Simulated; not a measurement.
# Pt10Se17: geometry relaxation (part 3 of 3)

Pt10Se17 (defect cell, 27 atoms in the cell); DFT PBE, scalar-relativistic, plane waves, PAW, no spin polarisation; cutoff 420 eV, 2×2×2 k-mesh, Gaussian smearing of 0.01 eV. The structure derives from a Materials Project entry. It belongs to a series of runs on one base structure; here: Pt on a Se site (d), charge +0, atoms relaxed at the host's cell.

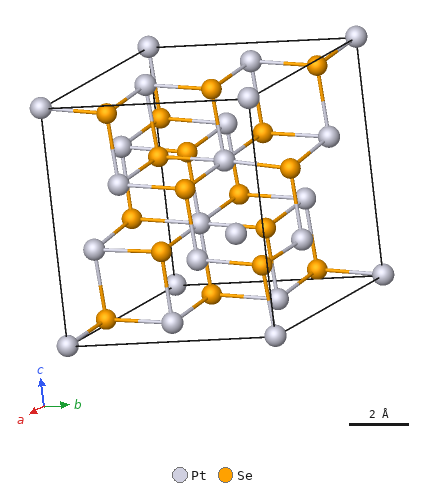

*The geometry at step 2 of the log (ball-and-stick view of the cell of the calculation, seen slightly off an axis).*

## Trajectory as extended XYZ (Å, eV, eV/Å), 3 frames, from step=1 to step=3
```
27
Lattice="-5.6273 -3.2489 6.5013 5.6273 -3.2489 6.5013 0.0000 6.4979 6.5013" Properties=species:S:1:pos:R:3:forces:R:3 step=1 energy=-218213.35495
Pt   -1.8758   -3.2489    6.5013    0.0245   0.1062   0.1098
Pt   -3.7244    0.0901    6.5007   -0.3300  -1.5319   0.3844
Pt    1.8758   -3.2489    6.5013   -0.0822   0.0107   0.1080
Pt    0.0000   -6.4979   13.0027    0.0704   0.0766   0.0297
Pt    0.0000    0.0000    6.5013    0.0170  -0.0827   0.0979
Pt   -0.0264   -0.0026   12.9846    0.3474   0.4454   0.7498
Pt   -1.8758    3.2489    6.5013    0.0391   0.1212   0.0271
Pt   -1.8828   -3.2641   13.0036    0.0983   0.1973   0.3494
Pt   -3.7516    0.0000   13.0027   -0.0433  -0.0069   0.0264
Pt   -0.0016   -2.1444   11.6715   -0.1333  -0.2856  -0.8783
Se   -1.8758    1.0830   11.6961   -0.1104  -0.0803  -0.1833
Se   -1.8758    1.0830    5.1948    0.0950   0.2561  -0.2069
Se    1.8758    1.0830    5.1948    0.1131   0.0335  -0.1015
Se    1.8758    1.0830   11.6961   -0.0553  -0.1328  -0.1219
Se   -3.7516   -2.1660    5.1948   -0.0776   0.3385  -0.0316
Se    0.0000   -2.1660    5.1948    0.0007  -0.0052  -0.0483
Se    0.0000    4.3319    5.1948    0.0023  -0.0015  -0.0622
Se    3.7516   -2.1660    5.1948    0.1063   0.0264  -0.1250
Se   -1.8758   -1.0830    7.8079    0.0134   0.0798   0.0304
Se    1.8758   -1.0830   14.3092   -0.1454   0.3259  -0.0233
Se    1.8758   -1.0830    7.8079   -0.0787  -0.0618   0.0798
Se    0.0000   -4.3319   14.3092    0.0984   0.2638  -0.1770
Se    0.0000    2.1660    7.8079    0.0000  -0.0027   0.0260
Se    0.0000    2.1660   14.3092   -0.0183   0.0201   0.0414
Se    3.7516    2.1660   14.3092   -0.0008   0.0000   0.0205
Se   -1.8758   -1.0830   14.3092    0.0497  -0.1076  -0.1351
Se   -3.7516    2.1660   14.3092   -0.0003  -0.0026   0.0145
27
Lattice="-5.6273 -3.2489 6.5013 5.6273 -3.2489 6.5013 0.0000 6.4979 6.5013" Properties=species:S:1:pos:R:3:forces:R:3 step=2 energy=-218213.35119 accepted=F
Pt   -1.8831   -3.2333    6.4958    0.2104  -0.2151  -0.0125
Pt   -3.7864   -0.0924    6.5251    0.2005   1.0449  -0.2446
Pt    1.8767   -3.2398    6.5002    0.0140   0.1282   0.0029
Pt    0.0150   -6.4663   13.0061   -0.2872  -0.3249  -0.0427
Pt    0.0008    0.0014    6.5118   -0.0754   0.0122   0.0423
Pt    0.0147    0.0113   13.0277   -0.0511  -0.3774  -0.3775
Pt   -1.8761    3.2730    6.5041   -0.1112  -0.3898  -0.0405
Pt   -1.8608   -3.2236   13.0380   -0.0904  -0.0276  -0.2282
Pt   -3.7569    0.0072   13.0093    0.1312   0.0452  -0.0317
Pt    0.0099   -2.1733   11.5456    0.0052   0.0283   0.5509
Se   -1.8661    1.0641   11.6959   -0.0024   0.0870   0.0502
Se   -1.9397    1.0744    5.2388    0.1963  -0.0722  -0.2458
Se    1.8999    1.0910    5.1942   -0.0342   0.0232   0.0385
Se    1.8734    1.0780   11.6700   -0.0014   0.0114   0.1849
Se   -3.7623   -2.1801    5.1204   -0.0292  -0.0328   0.3689
Se   -0.0002   -2.1586    5.1856   -0.0030   0.0255   0.0488
Se    0.0036    4.3568    5.1918   -0.0026  -0.0039   0.0458
Se    3.7723   -2.1231    5.1964   -0.0094  -0.0268   0.0280
Se   -1.8550   -1.0924    7.8453   -0.1398  -0.0955  -0.1499
Se    1.8769   -1.1537   14.2548   -0.1211   0.2909   0.3470
Se    1.8774   -1.0806    7.8248   -0.0196   0.0248  -0.0384
Se   -0.0374   -4.3215   14.3547    0.1788  -0.1037  -0.1680
Se   -0.0072    2.1733    7.8153    0.0153   0.0391  -0.0436
Se   -0.0053    2.1982   14.3266    0.0463  -0.0741  -0.0642
Se    3.7623    2.1915   14.3114   -0.0183  -0.0121  -0.0332
Se   -1.8592   -1.0600   14.3070    0.0079  -0.0492   0.0684
Se   -3.7497    2.1766   14.3144   -0.0097   0.0443  -0.0568
27
Lattice="-5.6273 -3.2489 6.5013 5.6273 -3.2489 6.5013 0.0000 6.4979 6.5013" Properties=species:S:1:pos:R:3:forces:R:3 step=3 energy=-218213.49950
Pt   -1.8734   -3.2448    6.5045   -0.0033   0.0032   0.0022
Pt   -3.7562    0.0070    6.5148   -0.0126  -0.0027  -0.0006
Pt    1.8738   -3.2437    6.5047    0.0021  -0.0053   0.0002
Pt    0.0009   -6.4909   13.0041   -0.0050   0.0039   0.0010
Pt   -0.0009    0.0004    6.5052    0.0043  -0.0062   0.0036
Pt   -0.0014   -0.0014   13.0184    0.0093  -0.0060  -0.0046
Pt   -1.8791    3.2510    6.5026    0.0003  -0.0034   0.0058
Pt   -1.8712   -3.2428   13.0191   -0.0005   0.0083  -0.0151
Pt   -3.7498    0.0013   13.0050    0.0064  -0.0004   0.0044
Pt   -0.0013   -2.1612   11.5970   -0.0016  -0.0031  -0.0127
Se   -1.8706    1.0696   11.6915    0.0052   0.0008   0.0006
Se   -1.8925    1.0884    5.1898   -0.0027   0.0052  -0.0025
Se    1.8927    1.0883    5.1913   -0.0003  -0.0029  -0.0021
Se    1.8680    1.0700   11.6919    0.0009   0.0040  -0.0043
Se   -3.7616   -2.1483    5.1887    0.0001  -0.0028   0.0049
Se    0.0001   -2.1634    5.1926   -0.0007   0.0058   0.0029
Se    0.0003    4.3353    5.1927   -0.0040   0.0002   0.0026
Se    3.7638   -2.1478    5.1900   -0.0101   0.0000   0.0012
Se   -1.8738   -1.0827    7.8181    0.0171  -0.0015   0.0048
Se    1.8647   -1.0855   14.3062    0.0000  -0.0009   0.0008
Se    1.8710   -1.0825    7.8192   -0.0074  -0.0014   0.0054
Se   -0.0001   -4.3154   14.3060    0.0091  -0.0045   0.0055
Se   -0.0012    2.1687    7.8092   -0.0006   0.0038  -0.0037
Se    0.0008    2.1748   14.3209   -0.0070   0.0095  -0.0003
Se    3.7520    2.1699   14.3097    0.0021  -0.0019  -0.0033
Se   -1.8659   -1.0851   14.3080   -0.0017  -0.0030   0.0013
Se   -3.7517    2.1692   14.3096    0.0003   0.0013   0.0021
```

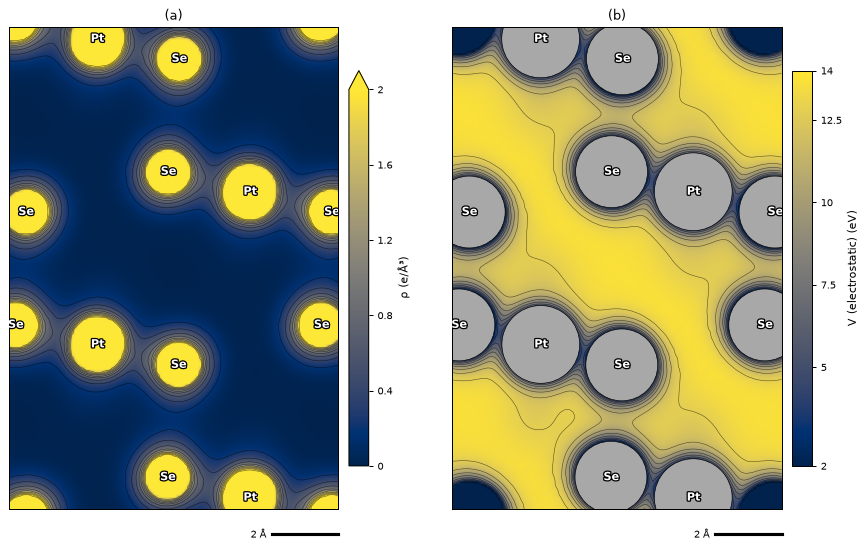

*(a) valence charge density (pseudo); (b) electrostatic potential energy of an electron on the (101̄) plane of the calculation cell. Grey discs, where drawn, cover atomic cores.*

Pt–Se (2.51 Å): ρ at the midpoint is about 0.58 e/Å³. Away from the nuclei the density in this plane falls to 0.004 e/Å³ at its lowest. Outside the cores the potential energy rises away from the atoms and is highest about 2.8 Å from the nearest atoms; outside the discs it spans about 11 eV, and its zero is arbitrary. In a PAW calculation such maps are meaningful between the atoms, not at the nuclei.

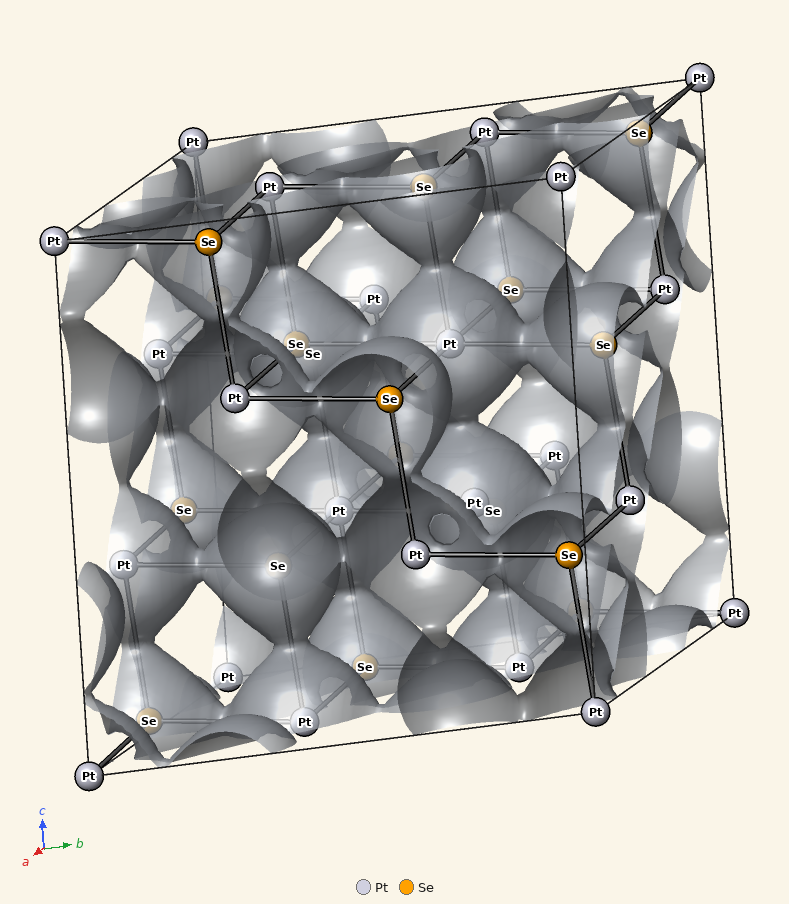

*Isosurface of the valence charge density (pseudo) at 0.5 e/Å³ (grey), seen slightly off an axis. Sticks mark near contacts. The outline is the calculation cell.*

At this value the density is joined into sheets; it holds about 85 % of the electrons treated as valence (semicore included). On the grid the lowest density along these lines, outside the cores, is 0.58 e/Å³ (Pt–Se, 2.51 Å).

The run was set up as follows.

## The input
```yaml
crystal:
  lattice:
    - [-5.6273392766, -3.2489458462, 6.5013337589]
    - [5.6273392766, -3.2489458462, 6.5013337589]
    - [0.0, 6.4978916924, 6.5013337589]
  atoms:
    - { symbol: Pt, position: [0.6666666667, 0.3333333333, 0.0] }
    - { symbol: Pt, position: [0.6595978474, -0.0022409456, 0.342551957] }
    - { symbol: Pt, position: [0.3333333333, 0.6666666667, 0.0] }
    - { symbol: Pt, position: [1.0, 1.0, 0.0] }
    - { symbol: Pt, position: [0.3333333333, 0.3333333333, 0.3333333333] }
    - { symbol: Pt, position: [0.6682171982, 0.663523136, 0.6654762234] }
    - { symbol: Pt, position: [0.3333333333, 0.0, 0.6666666667] }
    - { symbol: Pt, position: [1.0014452067, 0.6668709955, 0.3318274655] }
    - { symbol: Pt, position: [1.0, 0.3333333333, 0.6666666667] }
    - { symbol: Pt, position: [0.7085632078, 0.7082736061, 0.3784074351] }
    - { symbol: Se, position: [0.7107880402, 0.3774547068, 0.7107880402] }
    - { symbol: Se, position: [0.3774547068, 0.0441213735, 0.3774547068] }
    - { symbol: Se, position: [0.0441213735, 0.3774547068, 0.3774547068] }
    - { symbol: Se, position: [0.3774547068, 0.7107880402, 0.7107880402] }
    - { symbol: Se, position: [0.7107880402, 0.0441213735, 0.0441213735] }
    - { symbol: Se, position: [0.3774547068, 0.3774547068, 0.0441213735] }
    - { symbol: Se, position: [0.0441213735, 0.0441213735, 0.7107880402] }
    - { symbol: Se, position: [0.0441213735, 0.7107880402, 0.0441213735] }
    - { symbol: Se, position: [0.6225452932, 0.2892119598, 0.2892119598] }
    - { symbol: Se, position: [0.6225452932, 0.9558786265, 0.6225452932] }
    - { symbol: Se, position: [0.2892119598, 0.6225452932, 0.2892119598] }
    - { symbol: Se, position: [0.9558786265, 0.9558786265, 0.2892119598] }
    - { symbol: Se, position: [0.2892119598, 0.2892119598, 0.6225452932] }
    - { symbol: Se, position: [0.6225452932, 0.6225452932, 0.9558786265] }
    - { symbol: Se, position: [0.2892119598, 0.9558786265, 0.9558786265] }
    - { symbol: Se, position: [0.9558786265, 0.6225452932, 0.6225452932] }
    - { symbol: Se, position: [0.9558786265, 0.2892119598, 0.9558786265] }
  host:
    lattice:
      - [3.7515595178, 0.0, 0.0]
      - [-1.8757797589, 3.2489458462, 0.0]
      - [0.0, 0.0, 6.5013337589]
    atoms:
      - { symbol: Pt, position: [0.0, 0.0, 0.0] }
      - { symbol: Se, position: [0.6666666667, 0.3333333333, 0.7990307871] }
      - { symbol: Se, position: [0.3333333333, 0.6666666667, 0.2009692129] }
basis:
  ecutwfc: 420
  xc_grid: 2
kpoints:
  mp_grid: { grid: [2, 2, 2], shift: [0.5, 0.5, 0.5] }
hamiltonian:
  xc: pbe
scf:
  occupations: { method: gaussian, width: 0.01 }
output:
  forces: true
  stress: false
  eigenvalues: true
  charged_corrections:
    defect_position: [0.71078804, 0.71078804, 0.37745471]
    epsilon: [[17.6831, 0.0, 0.0], [0.0, 17.6831, 0.0], [0.0, 0.0, 5.238]]
  write_density: true
  write_potential: true
  elf: true
  volumetric_format: npy
relax:
  adjacent_minimum: "off"
  f_tol: 0.025
  max_steps: 45
```

Launch command:
```bash
dft run input.yaml --threads 4 --pin off --max-ram 10240MiB --backend cpu --events-out ev --progress --plain --runs-dir out
```

## Summary

| quantity | value |
| --- | --- |
| outcome | converged |
| electrons treated | 452 |
| free energy | −218213.4995 eV |
| Fermi energy | 8.885 eV |
| gap on the k-point mesh | 1.13 eV |
| final volume | 713.18 Å³ |
| largest force (length of the vector) at the end | 0.018 eV/Å |
| hardware | 4 threads of Arm Neoverse V2, 24 GiB of memory available, shared host |
| wall time | 2.6 min (CPU time 10 min) |
| peak memory | 3.5 GiB |

## Notes

Spin–orbit coupling is left out, which matters for Pt.
